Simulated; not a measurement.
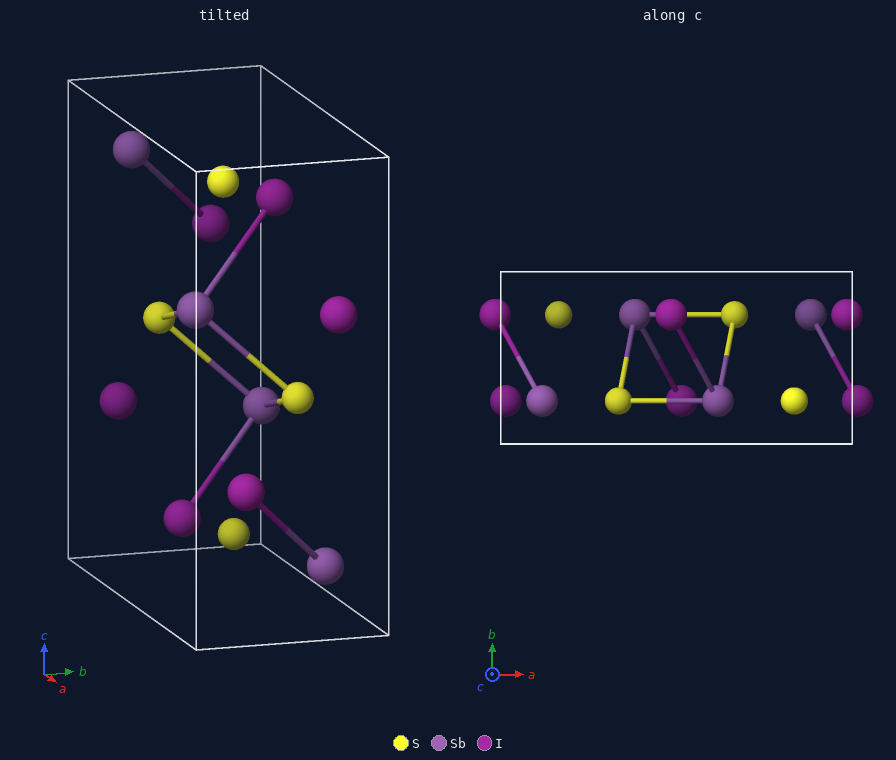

The crystal in a ball-and-stick representation, seen slightly off an axis and along the c axis. One conventional unit cell is framed, with atoms on its boundary repeated. Cell: a = 8.44 Å, b = 4.13 Å, c = 10.04 Å, α = 90.00°, β = 90.00°, γ = 90.00°.

The geometry is that of a structure as deposited in the Crystallography Open Database, scaled to 98.2 % of the listed volume, without relaxation. A calculation with the program used it as input.

**What is this?**

Chemical formula SbSI. It belongs to space group Pnma (No. 62) and has a primitive orthorhombic lattice. With Z = 4, the cell contains 4 Sb, 4 S, 4 I. The S atoms are each bonded to three Sb in a trigonal pyramidal arrangement at about 2.5 to 2.8 Å. The Sb atoms are each bonded to three S and two I in a distorted square pyramidal arrangement (about 2.5 to 2.8 Å to S, 3.1 Å to I). Each I atom has two Sb in a bent arrangement at about 3.1 Å around it. The bonds build SbSI chains along [010].

Setup: DFT, PAW plane waves, r2SCAN; an energy cutoff of 500 eV, k-points about 0.25 Å⁻¹ apart, Fermi-Dirac smearing of 0.028 eV, no spin polarisation.

**How large a gap does the method give, if there is one?**

A semiconductor at this level, with a gap of 1.94 eV on the k-mesh.

**State the Bader charges by element.**

Sb +1.17 e; S -0.80 e; I -0.37 e.

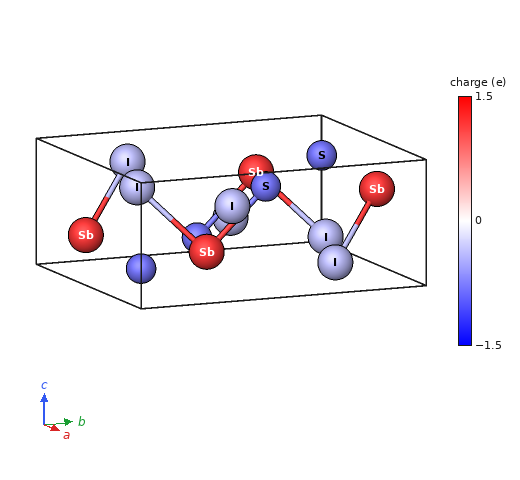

The atoms coloured by those charges. The run's cell of 12 atoms is drawn, so axes and origin can differ from the first picture.

**Is the structure in equilibrium?**

No. The largest force is 1.15 eV/Å, on S. The pressure is 0.1 GPa, close to zero. The stress isn't hydrostatic: its largest component is 0.7 GPa in size.

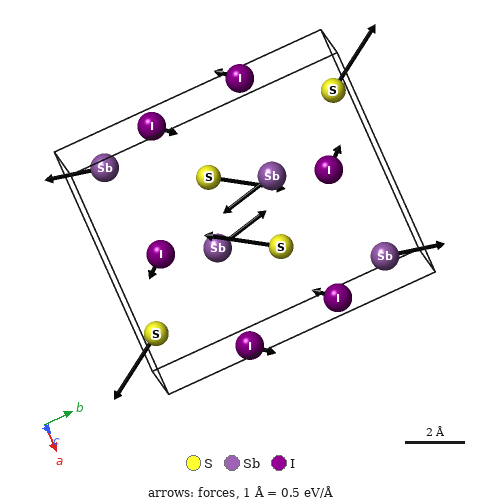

The forces as arrows. The run's cell of 12 atoms is drawn, so axes and origin can differ from the first picture.

The run behind this (12 atoms in its input) took 3.4 min on one thread (processor not recorded). The program was a development build.
